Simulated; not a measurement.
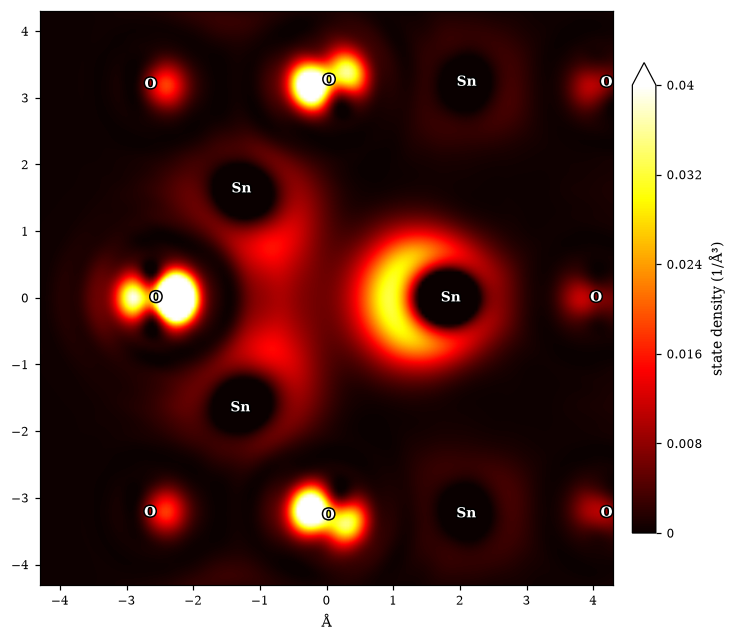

The picture shows: An oxygen vacancy in SnO2 (36-site supercell, relaxed). Density of the Kohn–Sham states between +0.75 and +0.90 eV from the Fermi level (set midway between the highest filled and lowest empty level), scaled to one electron: a map on a plane through the defect site (centre) and two of its neighbours; periodic copies of the defect may show near the edges.

Host space group I4/m; k mesh 2×2×1, Gaussian smearing of 0.05 eV; spin-polarised. The host cell comes from a database of computed structures, not from a measurement. Periodic copies of the defect are only 7.8 Å apart, so its states may overlap. The defect started at one place with small seeded moments; other sites and spin states weren't tried.

Computed with DFT PBE, scalar-relativistic, plane waves, PAW.

The plotted fields are those of the smooth pseudo-waves, so they aren't physical inside the PAW spheres.

Is this a localised defect state, and where does it sit?

Answer. The summed density of these states is spread over much of the cell: about 20 % lies on the three atoms within 2.1 Å of the site, out of 35. The largest shares are on one Sn atom 1.9 Å from the site (10 %) and one O atom 2.6 Å from the site (under 10 %). Shares are sums over atomic cells sized by the Bader volumes. Projected on a minimal set of atomic orbitals, a measure other than the cells, its character is Sn 5s (45 %), O 2p (35 %) and O 2s (10 %). The window holds 2 spin-orbitals, empty. The perfect supercell's gap on this k mesh is 1.8 eV (semilocal functionals narrow gaps, and a coarse mesh can miss the band edges).

Cost: 4 timed runs behind this (inputs of 35 to 36 atoms) took 6.2 s to 2.4 min of wall time each, on 4 threads of Intel Xeon Platinum 8259CL (Skylake/Cascade Lake). Launch command: `dft run input.yaml --threads 4 --pin off --max-ram 10240MiB --backend cpu --events-out ev --progress --plain --runs-dir out`. The machines were shared, so the times are rough. The program was a development build.
